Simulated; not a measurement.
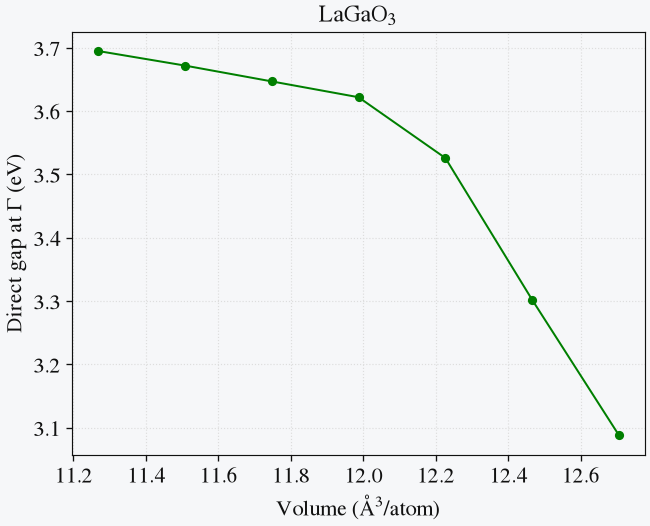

Direct gap at Γ.

System: cubic perovskite-type LaGaO₃, space group Pm-3m, 5 atoms in the cell. The cell is scaled uniformly. Method: PBE, built-in PAW, no spin polarisation, no spin-orbit coupling, 7×7×7 k mesh, 420 eV cutoff, Fermi-Dirac smearing of 0.05 eV.

How does this gap move from 11.27 Å³/atom to 12.71 Å³/atom?

Γ falls by 0.61 eV.

The values:
| volume | Γ (eV) |
| --- | --- |
| 11.27 Å³/atom | 3.70 |
| 11.51 Å³/atom | 3.67 |
| 11.75 Å³/atom | 3.65 |
| 11.99 Å³/atom | 3.62 |
| 12.23 Å³/atom | 3.53 |
| 12.47 Å³/atom | 3.30 |
| 12.71 Å³/atom | 3.09 |

The smallest gap over all k points computed is 3.48, 3.47, 3.45, 3.43, 3.33, 3.10 and 2.87 eV in turn; it lies up to 0.22 eV under the lowest value plotted. Semilocal functionals put the empty 4f levels of La too low. LDA, GGA and most meta-GGA functionals understate gaps. LaGaO3 is cubic only at high temperature; at room temperature it is distorted. A mesh with an odd division misses points of the zone boundary, where a smaller gap can lie.

Run times: 7 timed runs behind this (PBE single point; inputs of 5 atoms) took 1.3 to 1.8 s of wall time each (median 1.6 s), on 2 threads of Arm Neoverse V1. The hosts were shared with other jobs. The program was a development build.
